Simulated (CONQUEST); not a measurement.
Geometry relaxation of ZrGeSe (part 2 of 2)

Continued. System: ZrGeSe (P4/nmm, 6 atoms in the cell). Method: Kohn-Sham DFT of a periodic cell, PBEsol, PseudoDojo NC PBEsol, no spin polarisation (CONQUEST 1.3); 4×4×2 k-mesh, fermi-dirac of 0.05 eV. The structure derives from an entry of the Crystallography Open Database.

Geometry of the input (Å; fractional positions):
```
3.6900  0.0000  0.0000
0.0000  3.6900  0.0000
0.0000  0.0000  8.2400
Zr 0.0000  0.5000  0.2680
Zr 0.5000  0.0000  0.7320
Se 0.0000  0.5000  0.6180
Se 0.5000  0.0000  0.3820
Ge 0.5000  0.5000  0.0000
Ge 0.0000  0.0000  0.0000
```

**The program's output, continued**
```
    Force Residual:              0.00383990 Ha/A
    Maximum force:               0.00510321 Ha/A
    Force tolerance:             0.00188973 Ha/A
    Energy change:              -0.00002480 Ha
      single_step: initial energy is      -521.962129 Ha
      PulayMixSC: Starting Pulay mixing, A_up =  0.500 A_dn =  0.500
      PulayMixSC: Spin non-polarised calculation.
          Harris-Foulkes Energy            :      -521.962364627785064 Ha
          Free Energy (E-TS)               :      -521.962658402036254 Ha
      PulayMixSC: Pulay iteration     1 residual:              0.58703E-04
          Harris-Foulkes Energy            :      -521.962935836111001 Ha
          Free Energy (E-TS)               :      -521.963272542779691 Ha
      PulayMixSC: Pulay iteration     2 residual:              0.12257E-03
          Harris-Foulkes Energy            :      -521.962170958735328 Ha
          Free Energy (E-TS)               :      -521.962468395659357 Ha
      PulayMixSC: Pulay iteration     3 residual:              0.11814E-04
          Harris-Foulkes Energy            :      -521.962168561168482 Ha
          Free Energy (E-TS)               :      -521.962466579809757 Ha
      PulayMixSC: Pulay iteration     4 residual:              0.66912E-05
          Harris-Foulkes Energy            :      -521.962167773885312 Ha
          Free Energy (E-TS)               :      -521.962465707919478 Ha
      PulayMixSC: Pulay iteration     5 residual:              0.21439E-05
          Harris-Foulkes Energy            :      -521.962169436331237 Ha
          Free Energy (E-TS)               :      -521.962467215771767 Ha
      PulayMixSC: Pulay iteration     6 residual:              0.65180E-05
          Harris-Foulkes Energy            :      -521.962167490365573 Ha
          Free Energy (E-TS)               :      -521.962465399151938 Ha
      PulayMixSC: Pulay iteration     7 residual:              0.46750E-06
      PulayMixSC: Reached SCF tolerance of  0.46750E-06 after      7 iterations
      | Number of electrons      =        84.000121
      | GS Energy as E-(1/2)TS   =      -521.962316444758699 Ha
      | Free Energy as E-TS      =      -521.962465399151938 Ha
      |* Harris-Foulkes energy   =      -521.962167490365573 Ha
      |* DFT total energy        =      -521.962167456167890 Ha
      get_E_and_F: Change in energy during last step of electronic optimisation:  0.19460E-05

      force: Forces on atoms (Ha/A )
      force:  Atom   X              Y              Z
      force:     1   0.0000000000  -0.0000000000   0.0018871509
      force:     2   0.0000000000   0.0000000000  -0.0019000272
      force:     3   0.0000000000   0.0000000000  -0.0013960011
      force:     4  -0.0000000000   0.0000000000   0.0013965654
      force:     5   0.0000000000  -0.0000000000   0.0000019371
      force:     6  -0.0000000000   0.0000000000   0.0000019371

      force: Maximum force :        0.00190003(Ha/A ) on atom         2 in z direction
      force: Force Residual:        0.00135835 Ha/A
      force: Total stress:         -3.00028900     0.00000000     0.00000000 GPa
                             0.00000000    -3.00028900     0.00000000
                             0.00000000     0.00000000    -1.28811645
      force: Average pressure:      2.42956481 GPa

      Simulation cell dimensions:     3.6900 A  x     3.6900 A  x     8.2400 A

      Atomic coordinates (A )
         Atom         X         Y         Z  Species
            1   -0.0000    3.4865    4.1422        1
            2    3.4865   -0.0000   11.4292        1
            3   -0.0000    3.4865    9.6136        2
            4    3.4865   -0.0000    5.9578        2
            5    3.4865    3.4865   -0.0000        3
            6    0.0000   -0.0000   -0.0000        3
    sqnm: search direction has magnitude          0.00487284

    GeomOpt - Iter:    3 MaxF:   0.00190003 Ha/A  E:    -521.96216749 Ha dE:    -0.00003879 Ha

    Force Residual:              0.00135835 Ha/A
    Maximum force:               0.00190003 Ha/A
    Force tolerance:             0.00188973 Ha/A
    Energy change:              -0.00003879 Ha
      single_step: initial energy is      -521.962167 Ha
      PulayMixSC: Starting Pulay mixing, A_up =  0.500 A_dn =  0.500
      PulayMixSC: Spin non-polarised calculation.
          Harris-Foulkes Energy            :      -521.962187162280770 Ha
          Free Energy (E-TS)               :      -521.962481832177218 Ha
      PulayMixSC: Pulay iteration     1 residual:              0.11850E-04
          Harris-Foulkes Energy            :      -521.962212837584389 Ha
          Free Energy (E-TS)               :      -521.962503432750736 Ha
      PulayMixSC: Pulay iteration     2 residual:              0.24070E-04
          Harris-Foulkes Energy            :      -521.962184006397820 Ha
          Free Energy (E-TS)               :      -521.962477050976759 Ha
      PulayMixSC: Pulay iteration     3 residual:              0.71544E-05
          Harris-Foulkes Energy            :      -521.962185341320946 Ha
          Free Energy (E-TS)               :      -521.962478649790341 Ha
      PulayMixSC: Pulay iteration     4 residual:              0.92621E-05
          Harris-Foulkes Energy            :      -521.962182919145562 Ha
          Free Energy (E-TS)               :      -521.962476132654274 Ha
      PulayMixSC: Pulay iteration     5 residual:              0.11272E-05
          Harris-Foulkes Energy            :      -521.962182881918238 Ha
          Free Energy (E-TS)               :      -521.962476089564461 Ha
      PulayMixSC: Pulay iteration     6 residual:              0.31968E-06
      PulayMixSC: Reached SCF tolerance of  0.31968E-06 after      6 iterations
      | Number of electrons      =        84.000115
      | GS Energy as E-(1/2)TS   =      -521.962329485741293 Ha
      | Free Energy as E-TS      =      -521.962476089564461 Ha
      |* Harris-Foulkes energy   =      -521.962182881918238 Ha
      |* DFT total energy        =      -521.962182879624834 Ha
      get_E_and_F: Change in energy during last step of electronic optimisation:  0.37227E-07

      force: Forces on atoms (Ha/A )
      force:  Atom   X              Y              Z
      force:     1  -0.0000000000   0.0000000000   0.0000127832
      force:     2   0.0000000000  -0.0000000000  -0.0000115350
      force:     3  -0.0000000000  -0.0000000000   0.0001942499
      force:     4   0.0000000000  -0.0000000000  -0.0001948470
      force:     5  -0.0000000000   0.0000000000   0.0000052223
      force:     6   0.0000000000  -0.0000000000   0.0000052223

      force: Maximum force :        0.00019485(Ha/A ) on atom         4 in z direction
      force: Force Residual:        0.00011258 Ha/A
      force: Total stress:         -3.03122591     0.00000000    -0.00000000 GPa
                             0.00000000    -3.03122591    -0.00000000
                             0.00000000     0.00000000    -1.18829418
      force: Average pressure:      2.41691533 GPa

      Simulation cell dimensions:     3.6900 A  x     3.6900 A  x     8.2400 A

      Atomic coordinates (A )
         Atom         X         Y         Z  Species
            1    0.0000    3.4865    4.1497        1
            2    3.4865    0.0000   11.4216        1
            3    0.0000    3.4865    9.6097        2
            4    3.4865    0.0000    5.9616        2
            5    3.4865    3.4865    0.0000        3
            6   -0.0000    0.0000    0.0000        3
    sqnm: search direction has magnitude          0.00023527

    GeomOpt - Iter:    4 MaxF:   0.00019485 Ha/A  E:    -521.96218288 Ha dE:    -0.00001539 Ha

    Force Residual:              0.00011258 Ha/A
    Maximum force:               0.00019485 Ha/A
    Force tolerance:             0.00188973 Ha/A
    Energy change:              -0.00001539 Ha

    GeomOpt converged in    4 iterations
    sqnm: maximum force below threshold:      0.00019 Ha/A

    BIBLIOGRAPHY: Please consider citing the following references in the conquest.bib file

    CONQUEST:         Bowler2002pt, Miyazaki2004, Nakata2020
    Basis:            Bowler2019
    DM:               Bowler:2006xr
    Pseudopotentials: Hamann2013, Bowler2019
    XC references from LibXC:
```

**File coords.dat**
```
    3.6900000000     0.0000000000     0.0000000000
    0.0000000000     3.6900000000     0.0000000000
    0.0000000000     0.0000000000     8.2400000000
6
  0.0000000000   1.8450000000   2.2083200000 1 T T T
  1.8450000000   0.0000000000   6.0316800000 1 T T T
  0.0000000000   1.8450000000   5.0923200000 2 T T T
  1.8450000000   0.0000000000   3.1476800000 2 T T T
  1.8450000000   1.8450000000   0.0000000000 3 T T T
  0.0000000000   0.0000000000   0.0000000000 3 T T T
```

**Trajectory as extended XYZ (Å, eV, eV/Å), 5 frames, from step=0 to step=4**
```
6
Lattice="3.6900 0.0000 0.0000 0.0000 3.6900 0.0000 0.0000 0.0000 8.2400" Properties=species:S:1:pos:R:3:forces:R:3 step=0 energy=-14203.31098
Zr    0.0000    1.8450    2.2083    0.0000   0.0000  -0.1937
Zr    1.8450    0.0000    6.0317    0.0000   0.0000   0.1937
Se    0.0000    1.8450    5.0923    0.0000   0.0000  -0.2028
Se    1.8450    0.0000    3.1477    0.0000   0.0000   0.2028
Ge    1.8450    1.8450    0.0000    0.0000   0.0000   0.0000
Ge    0.0000    0.0000    0.0000    0.0000   0.0000   0.0000
6
Lattice="3.6900 0.0000 0.0000 0.0000 3.6900 0.0000 0.0000 0.0000 8.2400" Properties=species:S:1:pos:R:3:forces:R:3 step=1 energy=-14203.31242
Zr    0.0000    1.8450    2.2063    0.0000   0.0000  -0.1599
Zr    1.8450    0.0000    6.0337    0.0000   0.0000   0.1599
Se    0.0000    1.8450    5.0902    0.0000   0.0000  -0.1481
Se    1.8450    0.0000    3.1498    0.0000   0.0000   0.1481
Ge    1.8450    1.8450    0.0000    0.0000   0.0000   0.0000
Ge    0.0000    0.0000    0.0000    0.0000   0.0000   0.0000
6
Lattice="3.6900 0.0000 0.0000 0.0000 3.6900 0.0000 0.0000 0.0000 8.2400" Properties=species:S:1:pos:R:3:forces:R:3 step=2 energy=-14203.31309
Zr    0.0000    1.8450    2.2050    0.0000   0.0000  -0.1389
Zr    1.8450    0.0000    6.0350    0.0000   0.0000   0.1389
Se    0.0000    1.8450    5.0891    0.0000   0.0000  -0.1161
Se    1.8450    0.0000    3.1509    0.0000   0.0000   0.1161
Ge    1.8450    1.8450    0.0000    0.0000   0.0000   0.0000
Ge    0.0000    0.0000    0.0000    0.0000   0.0000   0.0000
6
Lattice="3.6900 0.0000 0.0000 0.0000 3.6900 0.0000 0.0000 0.0000 8.2400" Properties=species:S:1:pos:R:3:forces:R:3 step=3 energy=-14203.31415
Zr    0.0000    1.8450    2.1919    0.0000   0.0000   0.0514
Zr    1.8450    0.0000    6.0481    0.0000   0.0000  -0.0517
Se    0.0000    1.8450    5.0873    0.0000   0.0000  -0.0380
Se    1.8450    0.0000    3.1527    0.0000   0.0000   0.0380
Ge    1.8450    1.8450    0.0000    0.0000   0.0000   0.0001
Ge    0.0000    0.0000    0.0000    0.0000   0.0000   0.0001
6
Lattice="3.6900 0.0000 0.0000 0.0000 3.6900 0.0000 0.0000 0.0000 8.2400" Properties=species:S:1:pos:R:3:forces:R:3 step=4 energy=-14203.31456
Zr    0.0000    1.8450    2.1959    0.0000   0.0000   0.0003
Zr    1.8450    0.0000    6.0441    0.0000   0.0000  -0.0003
Se    0.0000    1.8450    5.0853    0.0000   0.0000   0.0053
Se    1.8450    0.0000    3.1547    0.0000   0.0000  -0.0053
Ge    1.8450    1.8450    0.0000    0.0000   0.0000   0.0001
Ge    0.0000    0.0000    0.0000    0.0000   0.0000   0.0001
```

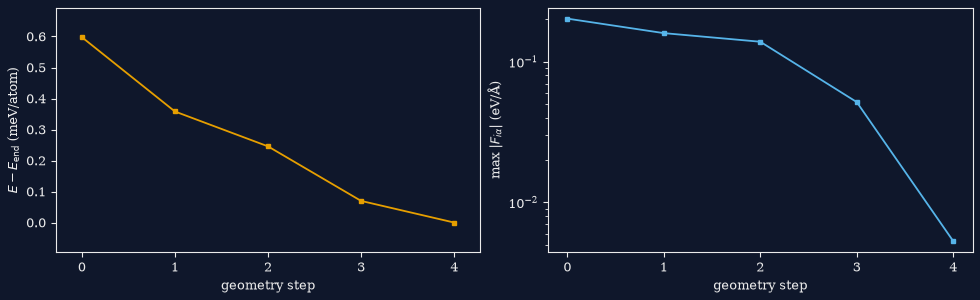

Fig. 1: Progress of the relaxation, step by step (steps are counted from 0). The energy falls by 0.6 meV per atom in 4 geometry steps. Largest force component: 0.2 eV/Å at the start, 0.0053 eV/Å at the end. The largest moves, 0.012 Å, are those of Zr1 and Zr2. Largest moves by element: Zr 0.012 Å, Se 0.007 Å. Ge stays in place. The lattice vectors keep their values. Among the contacts that change: Zr1–Ge5 2.878 → 2.868 Å, Zr1–Se4 2.773 → 2.780 Å, Zr1–Se3 2.884 → 2.889 Å. The space group stays P4/nmm (No. 129). (Atoms are counted from 1 in the order of the input.)

**Summary**

- outcome: converged
- space group (tolerance 0.01 Å): P4/nmm (129)
- electrons treated: 84
- free energy: −14203.3225 eV
- Fermi energy: −5.138 eV
- gap on the k-point mesh: none (metallic)
- pressure: 2.42 GPa
- final volume: 112.20 Å³
- largest force (length of the vector) at the end: 0.005 eV/Å
- final cell: a = 3.690 Å, b = 3.690 Å, c = 8.240 Å, α = 90.00°, β = 90.00°, γ = 90.00°
- wall time: 2.6 min
- peak memory: 0.91 GiB

Settings noted for this run: General.NeutralAtomProjector set to T; General.PartitionMethod set to Hilbert. Points of doubt noted for this run: output prints bohr positions as angstrom.

Hardware used: one thread of AMD EPYC 9R45 (Zen 5). The host was shared with other jobs.
